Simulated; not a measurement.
# Calculations on In$_{15}$BiO$_{24}$ and related structures

### Relaxation

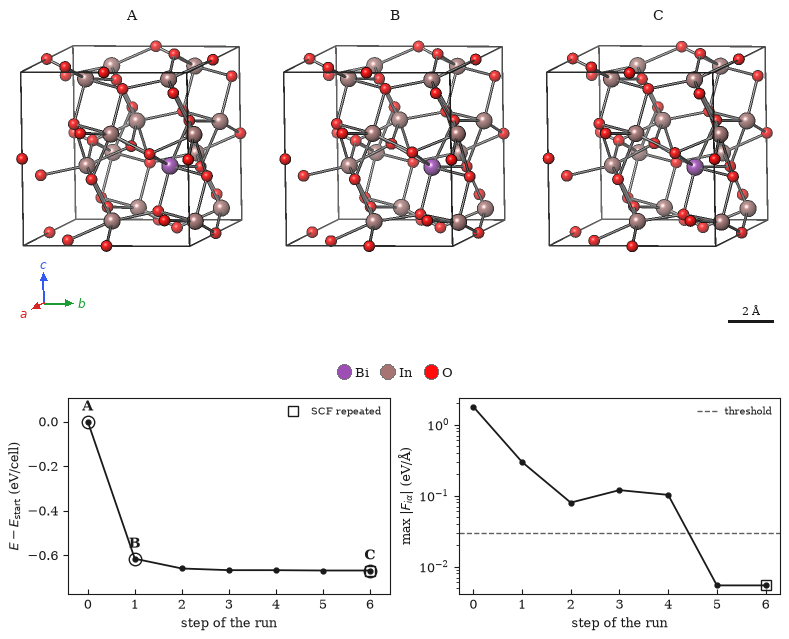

Frames of a relaxation of a defect cell of composition In15BiO24, marked on the history of the run. A ball-and-stick model of the cell of the calculation (origin shifted), seen slightly off an axis.

Level of theory: DFT, PBE, plane-wave PAW, default files, scalar-relativistic.

Input file:
```yaml
crystal:
  lattice:
    - [-5.5162086345, -3.1847845401, 4.8636867567]
    - [5.5162086345, -3.1847845401, 4.8636867567]
    - [0.0, 6.3695690801, 4.8636867567]
  atoms:
    - { symbol: Bi, position: [0.642884, 0.642884, 0.642884] }
    - { symbol: In, position: [0.142884, 0.142884, 0.642884] }
    - { symbol: In, position: [0.142884, 0.642884, 0.142884] }
    - { symbol: In, position: [0.642884, 0.142884, 0.142884] }
    - { symbol: In, position: [0.857116, 0.857116, 0.857116] }
    - { symbol: In, position: [0.357116, 0.357116, 0.857116] }
    - { symbol: In, position: [0.357116, 0.857116, 0.357116] }
    - { symbol: In, position: [0.857116, 0.357116, 0.357116] }
    - { symbol: In, position: [0.357116, 0.357116, 0.357116] }
    - { symbol: In, position: [0.857116, 0.857116, 0.357116] }
    - { symbol: In, position: [0.857116, 0.357116, 0.857116] }
    - { symbol: In, position: [0.357116, 0.857116, 0.857116] }
    - { symbol: In, position: [0.142884, 0.142884, 0.142884] }
    - { symbol: In, position: [0.642884, 0.642884, 0.142884] }
    - { symbol: In, position: [0.642884, 0.142884, 0.642884] }
    - { symbol: In, position: [0.142884, 0.642884, 0.642884] }
    - { symbol: O, position: [0.60175235, 0.25, 0.39824765] }
    - { symbol: O, position: [0.10175235, 0.75, 0.39824765] }
    - { symbol: O, position: [0.10175235, 0.25, 0.89824765] }
    - { symbol: O, position: [0.60175235, 0.75, 0.89824765] }
    - { symbol: O, position: [0.25, 0.39824765, 0.60175235] }
    - { symbol: O, position: [0.75, 0.89824765, 0.60175235] }
    - { symbol: O, position: [0.75, 0.39824765, 0.10175235] }
    - { symbol: O, position: [0.25, 0.89824765, 0.10175235] }
    - { symbol: O, position: [0.39824765, 0.60175235, 0.25] }
    - { symbol: O, position: [0.89824765, 0.10175235, 0.25] }
    - { symbol: O, position: [0.89824765, 0.60175235, 0.75] }
    - { symbol: O, position: [0.39824765, 0.10175235, 0.75] }
    - { symbol: O, position: [0.39824765, 0.75, 0.60175235] }
    - { symbol: O, position: [0.89824765, 0.25, 0.60175235] }
    - { symbol: O, position: [0.89824765, 0.75, 0.10175235] }
    - { symbol: O, position: [0.39824765, 0.25, 0.10175235] }
    - { symbol: O, position: [0.60175235, 0.39824765, 0.75] }
    - { symbol: O, position: [0.10175235, 0.89824765, 0.75] }
    - { symbol: O, position: [0.10175235, 0.39824765, 0.25] }
    - { symbol: O, position: [0.60175235, 0.89824765, 0.25] }
    - { symbol: O, position: [0.75, 0.60175235, 0.39824765] }
    - { symbol: O, position: [0.25, 0.10175235, 0.39824765] }
    - { symbol: O, position: [0.25, 0.60175235, 0.89824765] }
    - { symbol: O, position: [0.75, 0.10175235, 0.89824765] }
kpoints:
  mp_grid: { grid: [3, 3, 3] }
scf:
  occupations: { method: fermi_dirac, width: 0.01 }
hamiltonian:
  xc: pbe
  pseudopotentials: { kind: paw }
output:
  forces: true
  stress: true
  populations: true
  efg:
    quadrupole_moments_barn: { Bi: -0.516, In: 0.772, O: -0.02558 }
    contact_densities: true
relax:
  f_tol: 0.03
  max_steps: 40
```

Run as
```bash
dft run input.yaml --threads 1 --pin off --max-ram 3072MiB --backend cpu --events-out ev --progress --plain --runs-dir out
```

Describe the path.

Answer. Over 5 accepted moves (6 points after the start) the energy falls by 0.668 eV per cell of the calculation. Largest force component: 1.8 eV/Å at the start, 0.0054 eV/Å at the end. 1 step only repeated the SCF at the same geometry. The largest moves, 0.18 Å, are those of O29, O33 and O37. O33 goes along [0 −1 1]. Largest moves by element: O 0.18 Å, Bi 0.12 Å, In 0.05 Å. The cell doesn't change. Near-neighbour distances that change, for instance: Bi1–O29 2.133 → 2.260 Å, Bi1–O20 2.262 → 2.381 Å, In14–O37 2.262 → 2.212 Å, In6–O19 2.262 → 2.223 Å. Bond angles that change, for instance: Bi1–O33–In15 131.4° → 124.7°, O20–Bi1–O37 159.9° → 153.4°, In6–O33–In11 131.4° → 137.8°. Cost: 11 min on 1 thread of Arm Neoverse V1, on a shared host, peak memory 1.4 GiB. From step 0 to 1: O atoms move most (0.16 Å), energy −0.615 eV per cell of the calculation. From step 1 to 6: In5 moves most (0.04 Å), energy −52.9 meV per cell of the calculation.

Limits of the set-up: the periodic images lie only 8.0 Å apart, so the values are limited by the cell's size.

### Relaxation

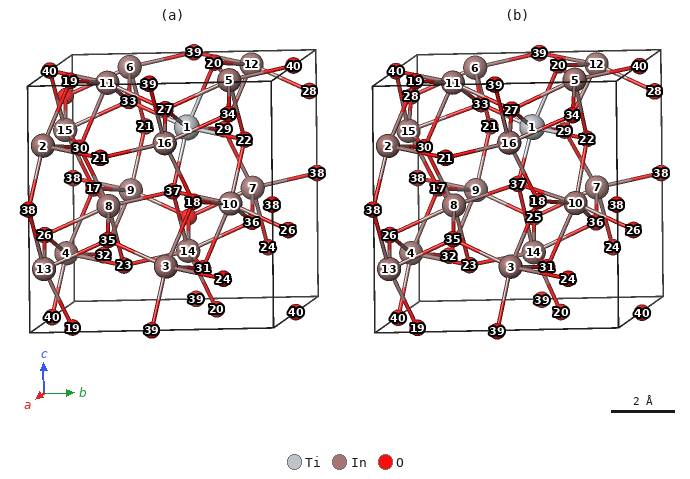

The structure of a defect cell of composition TiIn$_{15}$O$_{24}$ (cell charge +1) before (left) and after (right) a relaxation, at one scale.

Style: ball-and-stick. Shown: the cell of the calculation (origin shifted), slightly off an axis.

The calculation used DFT, PBE, plane-wave PAW, default files, scalar-relativistic.

Input
```yaml
crystal:
  lattice:
    - [-5.5162086345, -3.1847845401, 4.8636867567]
    - [5.5162086345, -3.1847845401, 4.8636867567]
    - [0.0, 6.3695690801, 4.8636867567]
  atoms:
    - { symbol: Ti, position: [0.642884, 0.642884, 0.642884] }
    - { symbol: In, position: [0.142884, 0.142884, 0.642884] }
    - { symbol: In, position: [0.142884, 0.642884, 0.142884] }
    - { symbol: In, position: [0.642884, 0.142884, 0.142884] }
    - { symbol: In, position: [0.857116, 0.857116, 0.857116] }
    - { symbol: In, position: [0.357116, 0.357116, 0.857116] }
    - { symbol: In, position: [0.357116, 0.857116, 0.357116] }
    - { symbol: In, position: [0.857116, 0.357116, 0.357116] }
    - { symbol: In, position: [0.357116, 0.357116, 0.357116] }
    - { symbol: In, position: [0.857116, 0.857116, 0.357116] }
    - { symbol: In, position: [0.857116, 0.357116, 0.857116] }
    - { symbol: In, position: [0.357116, 0.857116, 0.857116] }
    - { symbol: In, position: [0.142884, 0.142884, 0.142884] }
    - { symbol: In, position: [0.642884, 0.642884, 0.142884] }
    - { symbol: In, position: [0.642884, 0.142884, 0.642884] }
    - { symbol: In, position: [0.142884, 0.642884, 0.642884] }
    - { symbol: O, position: [0.60175235, 0.25, 0.39824765] }
    - { symbol: O, position: [0.10175235, 0.75, 0.39824765] }
    - { symbol: O, position: [0.10175235, 0.25, 0.89824765] }
    - { symbol: O, position: [0.60175235, 0.75, 0.89824765] }
    - { symbol: O, position: [0.25, 0.39824765, 0.60175235] }
    - { symbol: O, position: [0.75, 0.89824765, 0.60175235] }
    - { symbol: O, position: [0.75, 0.39824765, 0.10175235] }
    - { symbol: O, position: [0.25, 0.89824765, 0.10175235] }
    - { symbol: O, position: [0.39824765, 0.60175235, 0.25] }
    - { symbol: O, position: [0.89824765, 0.10175235, 0.25] }
    - { symbol: O, position: [0.89824765, 0.60175235, 0.75] }
    - { symbol: O, position: [0.39824765, 0.10175235, 0.75] }
    - { symbol: O, position: [0.39824765, 0.75, 0.60175235] }
    - { symbol: O, position: [0.89824765, 0.25, 0.60175235] }
    - { symbol: O, position: [0.89824765, 0.75, 0.10175235] }
    - { symbol: O, position: [0.39824765, 0.25, 0.10175235] }
    - { symbol: O, position: [0.60175235, 0.39824765, 0.75] }
    - { symbol: O, position: [0.10175235, 0.89824765, 0.75] }
    - { symbol: O, position: [0.10175235, 0.39824765, 0.25] }
    - { symbol: O, position: [0.60175235, 0.89824765, 0.25] }
    - { symbol: O, position: [0.75, 0.60175235, 0.39824765] }
    - { symbol: O, position: [0.25, 0.10175235, 0.39824765] }
    - { symbol: O, position: [0.25, 0.60175235, 0.89824765] }
    - { symbol: O, position: [0.75, 0.10175235, 0.89824765] }
total_charge: 1
kpoints:
  mp_grid: { grid: [3, 3, 3] }
scf:
  occupations: { method: fermi_dirac, width: 0.01 }
hamiltonian:
  xc: pbe
  pseudopotentials: { kind: paw }
output:
  forces: true
  stress: true
  populations: true
  efg:
    quadrupole_moments_barn: { Ti: 0.247, In: 0.772, O: -0.02558 }
    contact_densities: true
relax:
  f_tol: 0.03
  max_steps: 40
```

Command:
```bash
dft run input.yaml --threads 1 --pin off --max-ram 3072MiB --backend cpu --events-out ev --progress --plain --runs-dir out
```

> Describe what moved and what it gained.

Over 5 geometry steps the energy falls by 1.591 eV per cell of the calculation. Largest force component: 2.8 eV/Å at the start, 0.0091 eV/Å at the end. The largest moves, 0.25 Å, are those of O29, O33 and O37. O37 goes along [−1 0 2]. By element the largest moves are O 0.25 Å, In 0.06 Å, Ti 0.01 Å. The cell stays as it was. Some distances before and after: Ti1–O29 2.133 → 1.898 Å, In14–O37 2.262 → 2.494 Å, Ti1–O20 2.262 → 2.161 Å, In10–O37 2.262 → 2.350 Å. Among the angles between lasting bonds that change: O20–In12–O29 84.3° → 76.3°, In6–O33–In11 131.4° → 123.5°, Ti1–O33–In6 116.5° → 123.5°.

Limits of the set-up: the periodic images lie only 8.0 Å apart, so the values are limited by the cell's size; the cell is charged, on a uniform background, and energies carry no finite-size correction.

### Defect

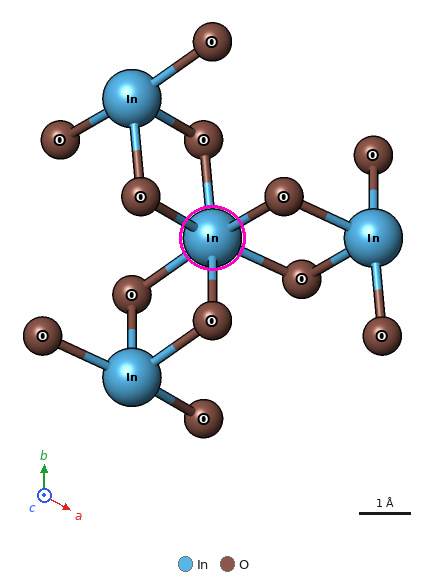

Perfect In2O3. A ball-and-stick model of the atoms within 4.6 Å of one point, in a slice 3.4 Å thick across the line of sight, seen along the c axis.

All numbers below come from DFT, PBE, plane-wave PAW, default files, scalar-relativistic. (plane-wave cutoff 420 eV; k-point mesh 3 × 3 × 3; occupations fermi dirac; smearing width 0.01 eV; no spin polarisation) The axes drawn are those of the host's conventional cell.

An indium atom is replaced by bismuth at the ringed place, in charge state 0. The supercell has 40 sites, and the atoms are relaxed at the host's cell.

Q: How do the neighbours respond?

A: In the host the In atom has 6 O at 2.13 to 2.26 Å; the Bi atom ends with 6 O at 2.26 to 2.38 Å. Of the host's atoms, an oxygen atom moves furthest from its site, by 0.18 Å. The Bi atom itself moves about 0.11 Å from where it was put, the exact value depending on how a shift of the host is counted. Relaxing the atoms from the host's sites lowers the energy by 0.67 eV.

The relaxed defect, seen from the same direction:

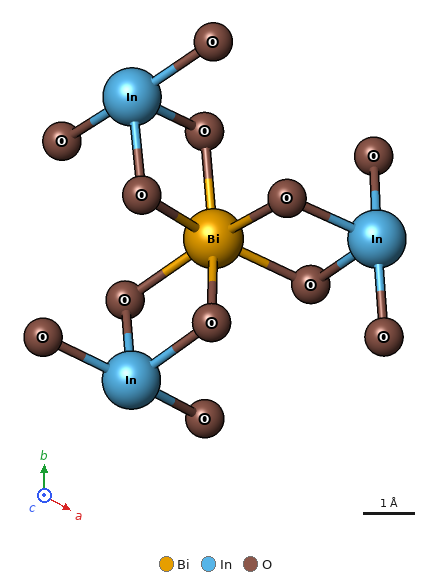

Limits of the set-up: the periodic images lie only 8.0 Å apart, so the values are limited by the cell's size.
